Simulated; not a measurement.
Input

```
crystal:
  lattice:
    - [0.0, 3.3174071563, 3.3174071563]
    - [3.3174071563, 0.0, 3.3174071563]
    - [3.3174071563, 3.3174071563, 0.0]
  atoms:
    - { symbol: In, position: [0.0, 0.0, 0.0] }
    - { symbol: Sb, position: [0.25, 0.25, 0.25] }
basis:
  ecutwfc: 420
kpoints:
  mp_grid: { grid: [14, 14, 14] }
  band_path:
    path:
      - [[0.0, 0.0, 0.0], [-0.5, -0.5, 0.0], [-0.375, -0.375, 0.25]]
      - [[-0.375, 0.0, 0.375], [0.0, 0.0, 0.0], [0.0, 0.0, 0.5], [-0.5, -0.25, 0.25], [-0.5, -0.5, 0.0]]
    npoints: 14
hamiltonian:
  xc: pbe
scf:
  occupations: { method: gaussian, width: 0.1 }
  n_extra_bands: 6
output:
  forces: true
  stress: true
  eigenvalues: true
  populations: true
  dos: { projected: true, de: 0.02, nscf_kmesh: { grid: [17, 17, 17] } }
  bader: true
  write_density: true
  write_potential: true
  elf: true
  volumetric_format: npy
```

Command:

```sh
dft run input.yaml --threads 1 --pin off --max-ram 2560MiB --backend cpu --events-out ev --progress --plain --runs-dir out
```

Below, planes, directions and counts refer to the conventional cell (a = 6.63 Å, b = 6.63 Å, c = 6.63 Å, α = 90.00°, β = 90.00°, γ = 90.00°).

Space group F-43m; a structure taken from a database or generated by program, which may or may not match a known phase.

These are results of DFT PBE, scalar-relativistic, plane waves, PAW, not measurements.

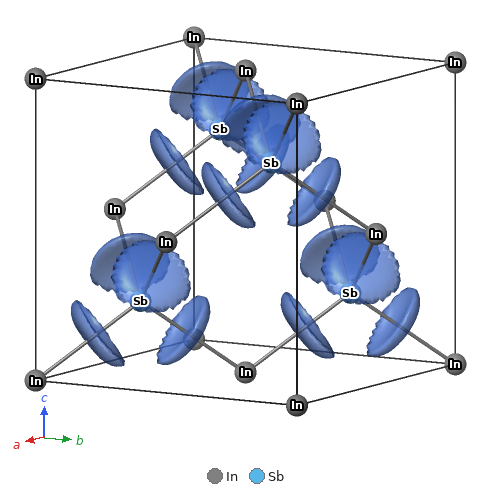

InSb. Isosurface of the electron localisation function at 0.6 (blue), seen at an oblique angle. Core shells and regions of very low density are left out. Sticks mark near contacts.

In a PAW calculation such maps are meaningful between the atoms, not at the nuclei.

### Identify the bonds, lone pairs and shells in this picture.

The ELF exceeds this value in 16 regions between bonded In–Sb atoms, counted in one cell of 8 atoms. Regions shared between cells count once. Profiles from the grid: In–Sb (2.87 Å): the ELF peaks at about 0.65 between the atoms.

### Which way does charge flow, and how much by Bader's partition?

Electrons move from In towards Sb. Bader charges: In +0.46 and Sb −0.46 e.

The PBE single point behind this (2 atoms in its input) needed 28 s of wall time on one thread of Intel Xeon 6975P-C (Granite Rapids), with a peak memory of 0.52 GiB. The host was shared, and the program was a development build.
